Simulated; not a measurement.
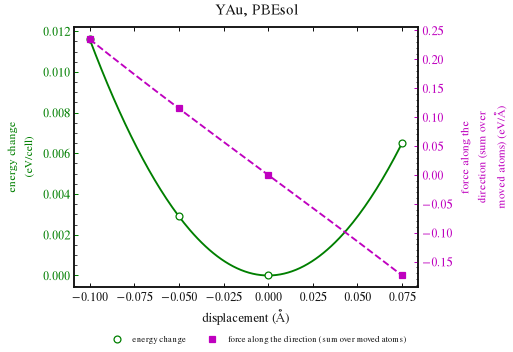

The figure shows the energy change and force along the direction (sum over moved atoms) against displacement for YAu, space group Pm-3m (No. 221).

The given structure:
```
CELL_PARAMETERS angstrom
3.55900 0.00000 0.00000
0.00000 3.55900 0.00000
0.00000 0.00000 3.55900
ATOMIC_POSITIONS crystal
Y 0.50000 0.50000 0.50000
Au 0.00000 0.00000 0.00000
```

Computed with an electronic-structure code: all atoms of one element of a crystal moved along a line, all else fixed, by plane-wave density functional theory with PAW datasets, free energies less that of the undisturbed cell; scalar-relativistic. Level: PBEsol, no spin polarisation.

```
       setting                                                value
   wave cutoff                                               420 eV
        k mesh                                             14×14×14
   occupations                                             Gaussian
smearing width                                              0.15 eV
       k shift                               (0, 0, 0) (mesh steps)
         start                                             as given
 moved element                                                   Au
     direction  (-0.5774, -0.5774, -0.5774) (Cartesian unit vector)
```

Does the undistorted structure sit at the bottom of the curve?

Yes: the energy rises on both sides of the starting structure, which is therefore a minimum along this path.

How does the force along the direction (sum over moved atoms) vary with displacement?

It falls from 0.2347 eV/Å at displacement −0.100 Å to −0.1739 eV/Å at 0.075 Å, and changes sign near 0.000 Å.

Note: reference crystal is not relaxed.

The computed values:

```
displacement (Å)  energy change (eV/cell)  force along the direction (sum over moved atoms) (eV/Å)
          -0.100                   0.0116                                                   0.2347
          -0.050                   0.0029                                                   0.1150
           0.000                   0.0000                                                   0.0000
           0.075                   0.0065                                                  -0.1739
```

Time and hardware: 4 of the runs behind this (PBEsol single point; inputs of 2 atoms) took 6.7 to 20 s of wall time each, on one thread of Arm Neoverse V1 (where recorded). Launch command of the longest: `dft run input.yaml --threads 1 --pin off --max-ram 1228MiB --backend cpu --events-out ev --progress --plain --runs-dir out`. Some hosts were shared, so the times are rough. The program was a development build.
